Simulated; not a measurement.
# A point defect in TiO2: what the electrons do

Supercell: a = 7.53 Å, b = 7.84 Å, c = 10.44 Å, α = 83.36°, β = 79.60°, γ = 76.10°.

Level of theory: DFT PBE, scalar-relativistic, plane waves, PAW.

Core electrons are frozen (PAW), so the maps are meaningful between the atoms, not at the nuclei.

### 1. The defect

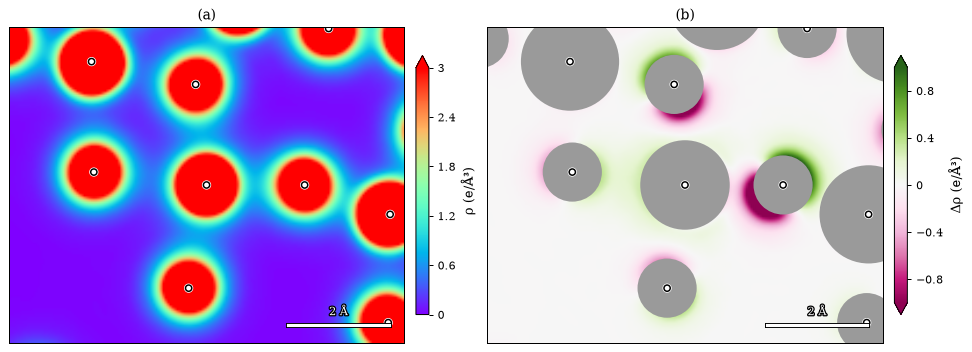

A point defect in TiO2, in a 48-site supercell (relaxed): (a) valence pseudo-density and (b) its difference from the perfect crystal, on a plane through the defect site (centre) and two of its neighbours; periodic copies of the defect may show near the edges. Circles mark nuclei; grey discs cover the cores in (b).

Host space group C2/m; k mesh 2×2×1, Gaussian smearing of 0.05 eV; spin-polarised. The host cell comes from a database of computed structures, not from a measurement. Periodic copies of the defect are only 7.5 Å apart, so its states may overlap. The defect started at one place with small seeded moments; other sites and spin states weren't tried.

Which defect is it: a titanium vacancy, an oxygen vacancy or Sb on a titanium site?

Answer. Sb on a titanium site: the site holds an atom whose density differs from that of its host twins. Counted by group (filled d shells left out), the cell holds 1 valence electron more than the perfect one, and no moment. The electron count is odd, yet no moment remains: both spins share partly filled bands (by smearing, or filled at some k-points only), which isn't shown to be the ground state.

### 2. States near the Fermi level

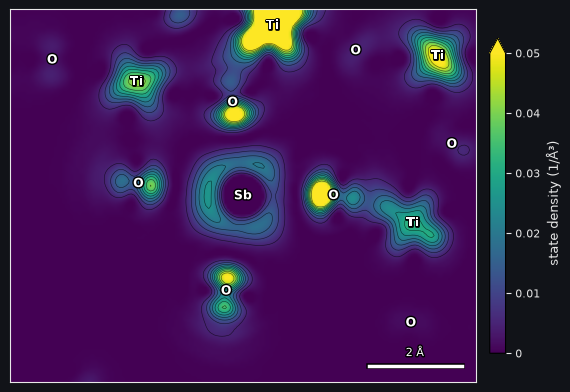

Sb on a titanium site in TiO2 (48-site supercell, relaxed). Density of the Kohn–Sham states between −0.25 and +0.25 eV from the Fermi level, scaled to one electron: a map on a plane through the defect site (centre) and two of its neighbours; periodic copies of the defect may show near the edges.

Is this a localised defect state, and where does it sit?

Answer. The summed density of these states is spread over much of the cell: about 25 % lies on the seven atoms within 2.3 Å of the site, out of 48. The largest shares are on one Ti atom 3.7 Å from the site (10 %) and the Sb atom at the site (under 10 %).
- Shares are sums over atomic cells sized by the Bader volumes.
- Semilocal functionals often fail to trap an extra electron as a polaron in such oxides.
- The cell has no gap at its Fermi level, and in so small a cell a shallow state also piles up near the site, so this doesn't show a bound level.
- Projected on a minimal set of atomic orbitals, a measure other than the cells, its character is Ti 3d (75 %), O 2p (15 %) and Sb 5s (10 %).
- The window holds 3.5 one-electron states a cell.
- The perfect supercell's gap on this k mesh is 2.8 eV (semilocal functionals narrow gaps, and a coarse mesh can miss the band edges).

### 3. Changing the charge

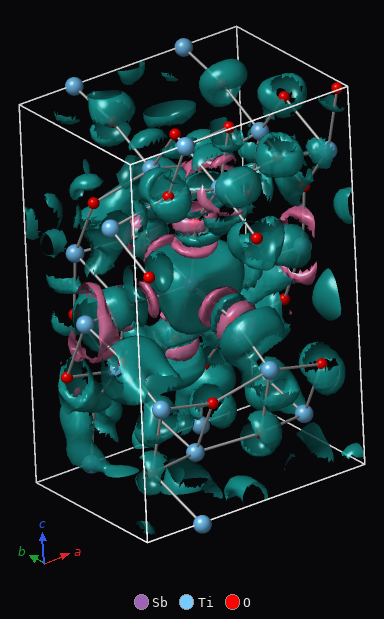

Sb on a titanium site in TiO2 (48-site supercell, charge +1 at the neutral defect's positions). Change of density from the neutral defect, for each electron removed, positive where density is lost: teal surfaces at +0.003 and pink ones at −0.003 1/Å³, in the supercell (defect at the centre) seen slightly off an axis (the regions close to the nuclei are left out). Cores are masked to 0.9 Å (Sb), 1.0 Å (Ti) and 0.6 Å (O).

Host space group C2/m; k mesh 2×2×1, Gaussian smearing of 0.05 eV; spin-polarised; the charge is compensated by a uniform background, with no correction for the cell's size. The host cell comes from a database of computed structures, not from a measurement. Periodic copies of the defect are only 7.5 Å apart, so its states may overlap. The defect started at one place with small seeded moments; other sites and spin states weren't tried.

Where does the charge come from or go?

Answer. The map is the change of the whole density, so it holds the host's screening as well as the carrier: about 20 % of it stands above the even share that like atoms far from the site hold, and about 25 % lies on the seven atoms within 2.3 Å of the site, out of 48. The largest shares are on the Sb atom at the site (10 %).
- Shares are sums over atomic cells sized by the Bader volumes.
- Neither charge state keeps a moment in this calculation; in the one with an odd electron count both spins share partly filled bands, which isn't shown to be the ground state.
- The neutral cell has no gap at its Fermi level: its highest electrons sit in a partly filled band, so moments needn't be whole; PBE's narrow gaps, its spreading of carriers and the small cell can add to this.

Time and hardware: 5 timed runs behind this (inputs of 48 atoms) took 11 s to 4.5 min of wall time each (median 2.7 min), on 4 threads of Arm Neoverse V2. Launch command: `dft run input.yaml --threads 4 --pin off --max-ram 10240MiB --backend cpu --events-out ev --progress --plain --runs-dir out`. The machines were shared with other jobs. The program was a development build.
